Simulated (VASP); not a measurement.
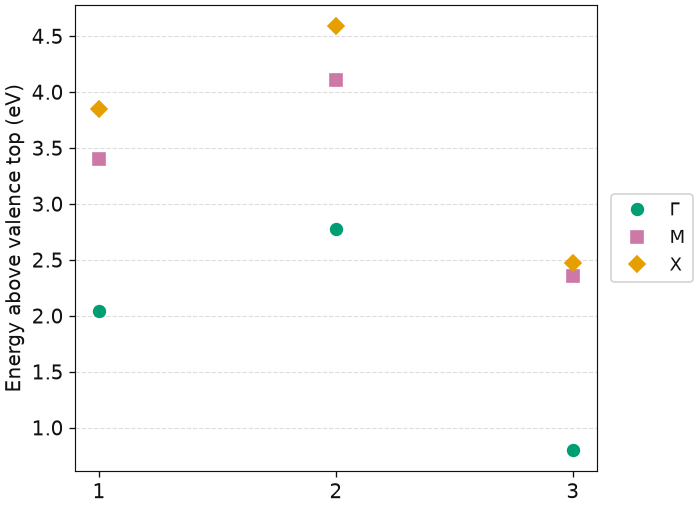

Lowest conduction level at each named k point, counted from the valence-band top at Γ, by several methods on one cell of Cu₂O, space group Pn-3m, 6 atoms in the cell; cubic a = 4.260 Å. All runs are without spin-orbit coupling and carry no moments.

Q: Which column is which method? They are PBE0, HSE06 and TB-mBJ.

A: 1 is HSE06; 2 is PBE0; 3 is TB-mBJ.

| method | program | Γ (eV) | M (eV) | X (eV) |
| --- | --- | --- | --- | --- |
| TB-mBJ | VASP | 0.80 | 2.36 | 2.47 |
| HSE06 | VASP | 2.04 | 3.40 | 3.85 |
| PBE0 | VASP | 2.78 | 4.11 | 4.59 |

Q: Does HSE06 shift these levels rigidly from TB-mBJ?

A: The shifts are +1.24 eV at Γ, +1.04 eV at M and +1.38 eV at X, and at points that aren't plotted +0.97 eV (R): over the named points that both runs hold, a spread of 0.41 eV on a mean of 1.16 eV, so one shift doesn't describe them.

Settings. TB-mBJ: VASP PAW PBE potentials, release 64 (Cu, O), 8×8×8 k mesh, 520 eV cutoff, Fermi-Dirac smearing of 0.05 eV (VASP 6.6.1). HSE06: VASP PAW PBE potentials, release 64 (Cu, O), 4×4×4 k mesh, 520 eV cutoff, Fermi-Dirac smearing of 0.05 eV (VASP 6.6.1). PBE0: VASP PAW PBE potentials, release 64 (Cu, O), 4×4×4 k mesh, 520 eV cutoff, Fermi-Dirac smearing of 0.05 eV (VASP 6.6.1).

The PAW data sets were made with another functional. The cell was derived from a database entry in an earlier step, so it needn't be the measured one. HSE06 and PBE0: the k mesh is thin for exact exchange. TB-mBJ: this is a model potential built to give gaps, with no total energy.

Wall-clock times with 6 atoms in the input: TB-mBJ single point, 2.7 min; PBE0 single point, 20 min; HSE06 single point, 21 min. They ran on one MPI rank of Intel Xeon 6975P-C (Granite Rapids). Launch command: `mpirun -np 1 vasp_std > vasp.out`. Each time covers all that its run computed. The hosts were shared with other jobs.
